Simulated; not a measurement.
A periodic structure is given below.

```yaml
crystal:
  lattice:
    - [2.52210, 0.00000, 0.00000]
    - [-1.26105, 2.18420, 0.00000]
    - [0.00000, 0.00000, 14.35580]
  atoms:
    - { symbol: C, position: [0.66667, 0.33333, 0.37655] }
    - { symbol: C, position: [0.66667, 0.33333, 0.80276] }
    - { symbol: C, position: [0.66667, 0.33333, 0.08965] }
    - { symbol: C, position: [0.33333, 0.66667, 0.65931] }
    - { symbol: C, position: [0.33333, 0.66667, 0.94621] }
    - { symbol: C, position: [0.33333, 0.66667, 0.23310] }
    - { symbol: C, position: [0.66667, 0.33333, 0.62345] }
    - { symbol: C, position: [0.66667, 0.33333, 0.91035] }
    - { symbol: C, position: [0.66667, 0.33333, 0.19724] }
    - { symbol: C, position: [0.33333, 0.66667, 0.76690] }
    - { symbol: C, position: [0.33333, 0.66667, 0.05379] }
    - { symbol: C, position: [0.33333, 0.66667, 0.34069] }
```

### Describe what this structure looks like.

The element is carbon. The structure has P-6m2 (No. 187) symmetry and a primitive hexagonal lattice. The cell holds twelve atoms. Within bonding distance, the neighbour counts come to C 3 to 4 (mean 3.8). The contacts within bonding distance build C layers parallel to (001).

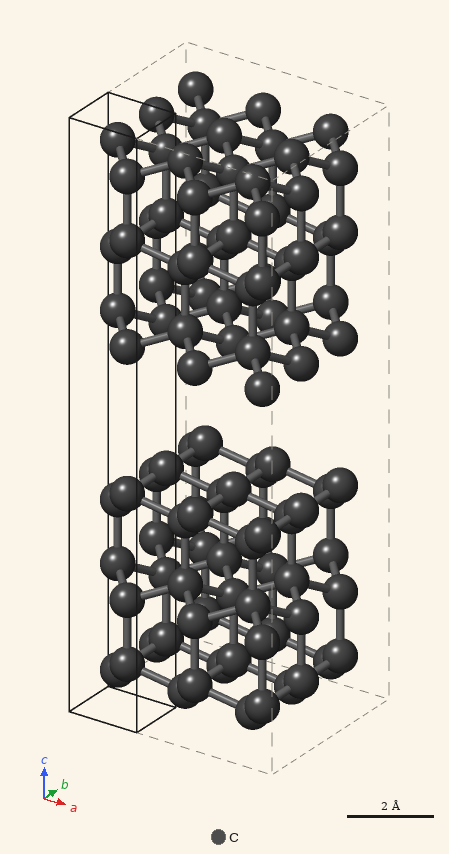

Shown here is a ball-and-stick view of the crystal, taken slightly off an axis. The picture spans 3×3×1 cells, one conventional unit cell being drawn with solid lines.

Origin of the cell: an entry, possibly a prediction, of the Crystallography Open Database. The crystal was then opened or pressed together across a cut. The program was used for an electronic-structure calculation on it.

At this level of theory the run's own cell isn't at rest (forces up to 4.3 eV/Å), so its distances can differ from those at equilibrium, the more so the softer the solid.

The PBE single point behind this (12 atoms in its input) needed 3.6 s of wall time on 2 threads of Arm Neoverse V2, with a peak memory of 0.32 GiB. The command was `dft run input.yaml --threads 2 --pin off --max-ram 5120MiB --backend cpu --events-out ev --progress --plain --runs-dir out`. The host was shared, and the program was a development build.
